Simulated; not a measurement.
Given this structure:

```
Si C
1.0
     3.09198    0.00000    0.00000
    -1.54599    2.67773    0.00000
     0.00000    0.00000    5.07428
Si C
2 2
Direct
  0.33333 0.66667 0.00458
  0.66667 0.33333 0.50458
  0.33333 0.66667 0.38042
  0.66667 0.33333 0.88042
```

**Before looking at a picture, describe the arrangement of atoms.**

The stoichiometry is SiC. The lattice is primitive hexagonal and the space group P6_3mc (No. 186). This arrangement goes by the name wurtzite. The cell holds 4 atoms (2 Si, 2 C), Z = 2. Around each Si lie four C in a tetrahedral arrangement at 1.89 to 1.91 Å. About every C there are four Si in a tetrahedral arrangement at 1.89 to 1.91 Å. The bonds build a three-dimensional framework.

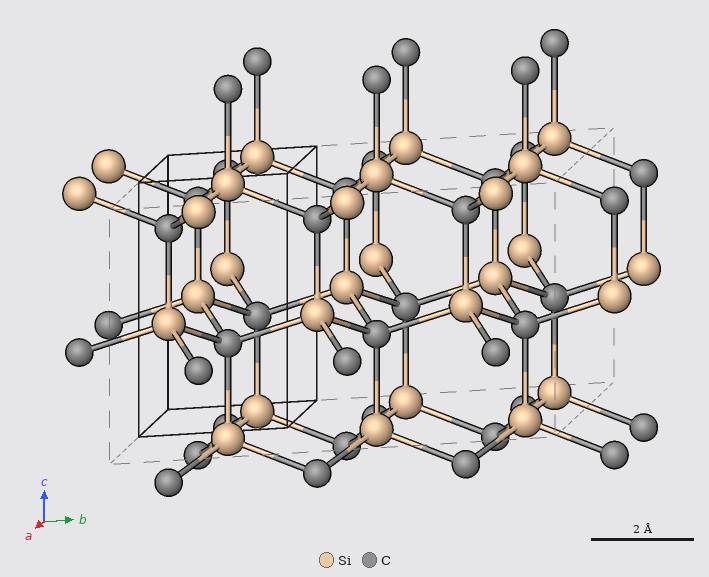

The figure gives a ball-and-stick picture of the atoms, viewed slightly off an axis. Solid lines give the conventional unit cell, repeated here 2×3×1 times. Every bond is drawn to its end, so some atoms lie outside the box.

Its origin is a structure as deposited in the Crystallography Open Database. Earlier steps of the study may have refined or changed the cell and positions. An electronic-structure calculation with the program was run on it.

The PBE phonon run behind this took 10 min (wall time) on one thread of Intel Xeon Platinum 8259CL (Skylake/Cascade Lake), with a peak memory of 1.7 GiB. Launch command: `dft run input.yaml --threads 1 --pin off --max-ram 3072MiB --backend cpu --events-out ev --progress --plain --runs-dir out`. The host was shared, so the time is rough. The program was a development build.
